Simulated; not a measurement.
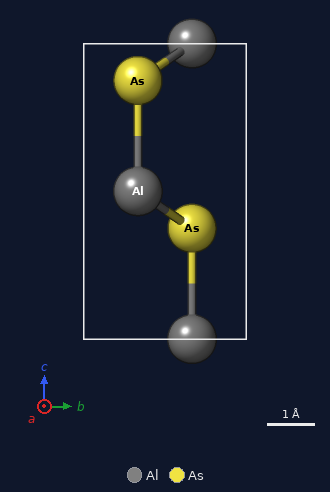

Figure 1. The structure (ball-and-stick view of the cell of the calculation, along the a axis). Near neighbours in the crystal (not all of them lie inside the picture): Al has 4 As at 2.37 to 2.44 Å; As has 4 Al at 2.37 to 2.44 Å.

Single-point calculation, with input and output: AlAs

- system: AlAs (4 atoms in the cell)
- method: DFT, PBEsol, plane waves, PAW, no spin polarisation

The structure derives from a Materials Project entry. The run did not end well.

### Input
```yaml
crystal:
  lattice:
    - [4.002394052, 0.0, 0.0]
    - [-2.001197026, 3.466174925, 0.0]
    - [0.0, 0.0, 6.3146928]
  atoms:
    - { symbol: Al, position: [0.3333333333, 0.6666666667, 0.000683] }
    - { symbol: Al, position: [0.6666666667, 0.3333333333, 0.500683] }
    - { symbol: As, position: [0.3333333333, 0.6666666667, 0.375317] }
    - { symbol: As, position: [0.6666666667, 0.3333333333, 0.875317] }
basis:
  ecutwfc: 420
kpoints:
  mp_grid: { grid: [12, 12, 4] }
hamiltonian:
  xc: pbesol
scf:
  occupations: { method: gaussian, width: 0.05 }
  max_iter: 1
output:
  forces: true
  eigenvalues: true
  stress: true
```

Hardware: 1 thread of Intel Xeon @ 2.90GHz (Ice Lake), 192 GiB of memory available, shared host.

Command:
```bash
dft run input.yaml --threads 1 --pin off --max-ram 2560MiB --backend cpu --events-out ev --progress --plain --runs-dir out
```

### The program's output
```
Engine: dft, x86_64-unknown-linux-gnu
Pseudopotentials: kind: paw
Pseudopotential: Al, paw, valence charge 3, recommended cutoff 420 eV (normal), Al.paw
Pseudopotential: As, paw, valence charge 15, recommended cutoff 420 eV (normal), As.paw
Functional definition: PBEsol
  exchange = pbesol_x
  correlation = pbesol_c
Crystal: 4 atoms, lattice volume = 87.604 Å³
Basis set: ecut = 420 eV, 1725 PW (Γ), exchange–correlation on 54×54×90 points (8 copies of the dense FFT grid, shifted against one another)
Bands: 22, of which v1, the nominal top of the filled ones, is band 18 counted from 1 (17 counted from 0)
Symmetry: 12 space group operations
Space group: P63mc (ITA 186), of the structure as read, at distance tolerance 4.4e-5 Å
k-points: 57 of 576 (time reversal used)
Non-local potential: Al, projectors of the file, l = 0: 2, l = 1: 2, l = 2: 1
Non-local potential: As, projectors of the file, l = 0: 2, l = 1: 2, l = 2: 3, l = 3: 1
PAW form: soft (Blöchl's): semilocal exchange-correlation on the pseudo side does not see the compensation charge
PAW frozen core: Al, regenerated for the run's functional, and the local potential with it (the file was generated under x = pbe(κ = 0.804, μ = 0.2195149727645171), c = pbe(β = 0.06672455060314922))
PAW frozen core: As, regenerated for the run's functional, and the local potential with it (the file was generated under x = pbe(κ = 0.804, μ = 0.2195149727645171), c = pbe(β = 0.06672455060314922))
PAW one-centre angular grid: Al, 110 points (default); XC on 64 Gauss nodes
PAW one-centre angular grid: As, 590 points (default); XC on 64 Gauss nodes
Initial density: superposition of atomic densities (neutral atoms: chi_scale 0, normalization atom), corrected by the library's trained network
Initial wavefunctions: pseudopotential atomic-orbital guess
Functional: x = pbesol(κ = 0.804, μ = 0.12345679012345678), c = pbesol(β = 0.046)
SCF iter   1: F=—  HF=-10676.778815 eV  |F-HF|=—  |Δ(HF+E_count)|=         —  Δρ=2.25e-3  dr2=7.32e-3  ethr=1.77e-3  ⟨swp⟩=4.0  Hψ=12244  notcnv=0
preconditioner: auto → Resta (q_TF=auto, 2.352 Å⁻¹)  ε∞=4.5  [insulator: Δε(μ)=1.477 eV  Ē_g=8.496 eV  σ=0.050 eV  W_gap=1.00  n_scr=22 (ndim 8)  ℏωp=15.9 eV  f_vac=0.018  D(μ)=0.00/eV (n_scr^D=0)  ε∞_Penn≈4.5]
Error: did not converge after 1 iterations: dr2 = 7.32e-3 (threshold 1.00e-7), under the density mixer `msr1`, which `scf.mixing.algorithm: auto` chose by the deck's other keys (type `scf.mixing.algorithm: msr1` to keep it); raise `scf.max_iter`, which need not help a stalled SCF, or adjust the mixing (`scf.mixing`) or, under a smearing, its width (`scf.occupations.width`, in either direction: another width is another result); this SCF holds its density and magnetisation to the symmetry operations that it keeps, and cannot end on a state that breaks one of them: if the state sought breaks one, re-run with `crystal.symmetry.detect: false`, without `crystal.symmetry.time_reversal: true`, on a non-collinear deck whose state breaks time reversal, with `crystal.symmetry.time_reversal: false` beside it (there exact exchange or a DFT+U term alone can polarise the run; a magnetic state wants starting moments), where the deck allows it (that run may end on another state, and need not converge either); this run sums exchange and correlation on more points than the dense box has (`basis.xc_grid`), where a deck that converges on the dense box may not converge: try another level (where the key is left out runs that use forces, runs that use the stress, dielectric runs by a finite field, finite-displacement phonons, runs of phonons.displacement_patterns under a GGA or a meta-GGA, phonons by method: dfpt, dielectric runs by the response, runs on support functions, runs on PAW files under a meta-GGA or a hybrid on one, runs at kind: all_electron or under a hybrid on a GGA, runs under a text's formulas of a gradient, and runs on PAW files that evaluate rPW86 or Becke's exchange or LYP's correlation can take a finer level, which can go by the root key accuracy; a number is taken as typed), or, where it is served, `1`, the dense box, on which forces and the stress change with where the atoms sit on the grid; a lower level also moves a field's Born charges, by the response (dielectric, § Limitations, in the input reference) or by a finite field; under a meta-GGA, try another mixer (`scf.mixing.algorithm: anderson` or `broyden`); mind that the stability of the state on which such a run converges can go unchecked at the default of `scf.lower_state_search`; see `basis.xc_grid`, Limitations — the other mixer that `auto` picks from is left to try (`scf.mixing.algorithm: broyden`); it can need more iterations, either can converge an SCF that the other leaves open, and the two can end on different states; the input reference at `scf.mixing.algorithm` says more, and from which start to try it
```

### Outcome

```csv
quantity,value
outcome,not converged
space group (tolerance 0.01 Å),P6₃mc (186)
wall time,3.5 s
peak memory,0.37 GiB
```

A setting was made wrong on purpose: too few SCF iterations. The cap is below what the field needs. The run did not converge: “did not converge after 1 iterations: dr2 = 7.32e-3 (threshold 1.00e-7), under the density mixer `msr1`, which `scf.mixing.algorithm: auto` chose by the deck's other keys (type `scf.mixing.algorithm: msr1` to keep it) …” Its last values are not results.
